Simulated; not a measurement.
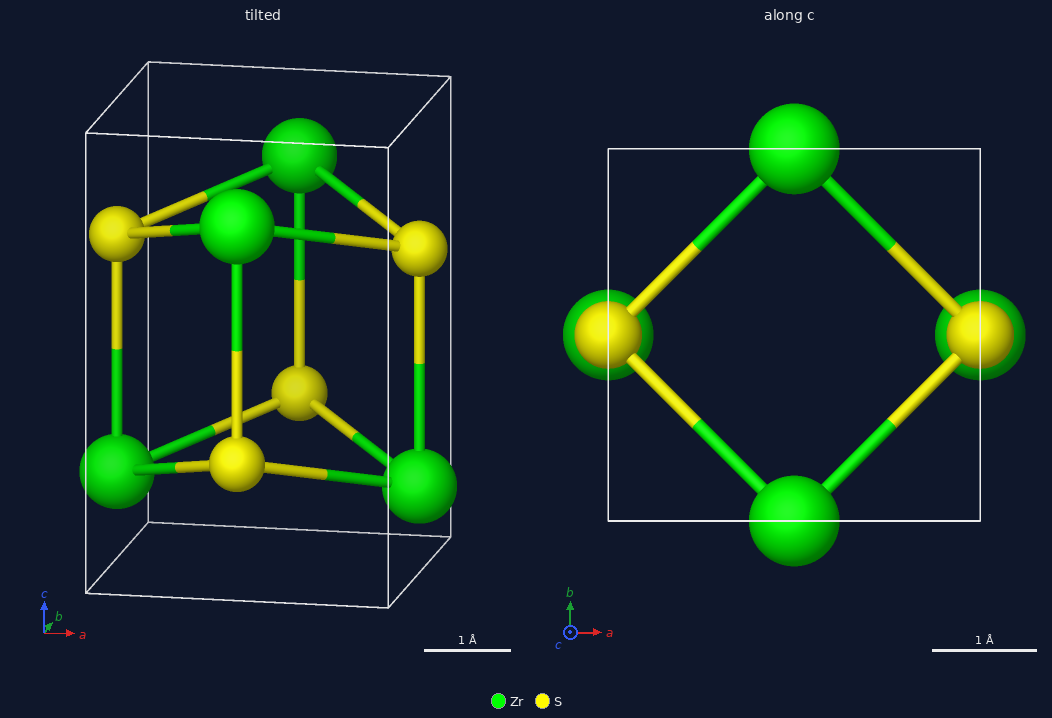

Ball-and-stick drawing of the structure, looking slightly off an axis and along the c axis. The parallelepiped is the conventional unit cell. Cell: a = 3.61 Å, b = 3.61 Å, c = 5.53 Å, α = 90.00°, β = 90.00°, γ = 90.00°.

Origin of the cell: a structure as deposited in the Crystallography Open Database. Earlier steps of the study may have refined or changed the cell and positions. An electronic-structure calculation with the program was run on it.

> Characterise what is shown.

The material is ZrS. Space group: P4/nmm (No. 129). Lattice: primitive tetragonal. The cell has 4 atoms, namely 2 Zr, 2 S. About every Zr there are six S at about 2.6 to 2.9 Å. The coordination shell of S holds six Zr at about 2.6 to 2.9 Å. Some metal-metal contacts may not be counted. The bonds build a three-dimensional framework.

Computed with DFT PBEsol, scalar-relativistic, plane waves, PAW. Settings: a basis cut at 420 eV, a 12×12×8 k-point grid, Gaussian smearing of 0.1 eV, no spin polarisation.

> Predict the gap.

No gap: in this calculation bands cross the Fermi level.

> Give the Bader charge of each element.

Zr +1.39 e; S -1.39 e.

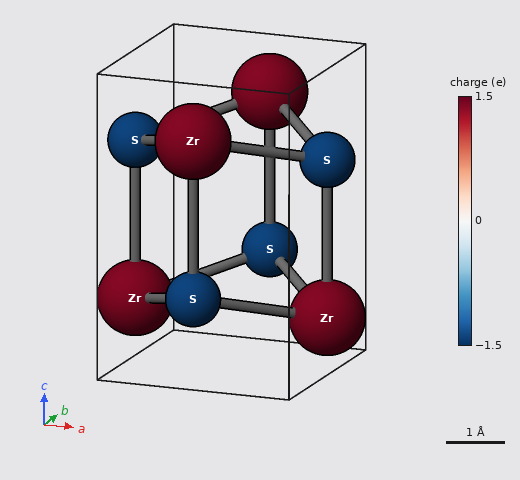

The atoms coloured by those charges. The run's cell of 4 atoms is drawn.

> Are forces and stress small enough to call this relaxed?

No. The largest force is 0.07 eV/Å, on S. The pressure is -4.9 GPa, so the cell would contract.

The PBEsol single point behind this (4 atoms in its input) needed 51 s on one thread (processor not recorded). The program was a development build.
